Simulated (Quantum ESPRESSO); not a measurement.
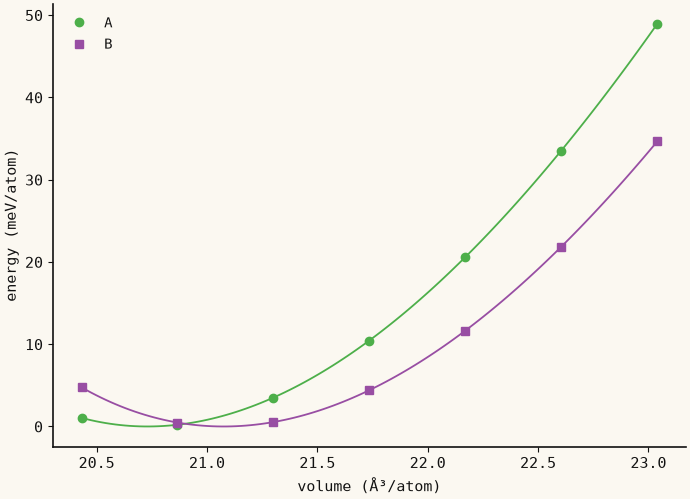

The picture above shows the energy against volume, with one curve for each functional, for HgS (space group Fm-3m). The labels are replaced by letters. In alphabetical order the cases are: PBE + D3(BJ); rev-vdW-DF2.

Calculation (Quantum ESPRESSO 7.5): plane-wave DFT, no spin polarisation; energies at scaled volumes of the given cell, shape and fractions fixed, counted from the fit's minimum, third-order Birch-Murnaghan fit. All runs: no spin polarisation.

```tsv
setting	value
k mesh	8×8×8
occupations	Fermi–Dirac
smearing width	0.05 eV
potentials	PseudoDojo 0.4.1 SR PBE standard
wave cutoff	898 eV
density cutoff	3592 eV
```

Q: Which letter stands for which functional?

A: A: PBE + D3(BJ); B: rev-vdW-DF2.

Caveats: potentials made for another functional (rev-vdW-DF2); spin-orbit coupling left out, heavy elements.

Timing: 16 timed runs behind this (inputs of 2 atoms) took 24 s to 8.9 min of wall time each (median 76 s), on one thread of Arm Neoverse V1 or Arm Neoverse V2. The hosts were shared with other jobs.
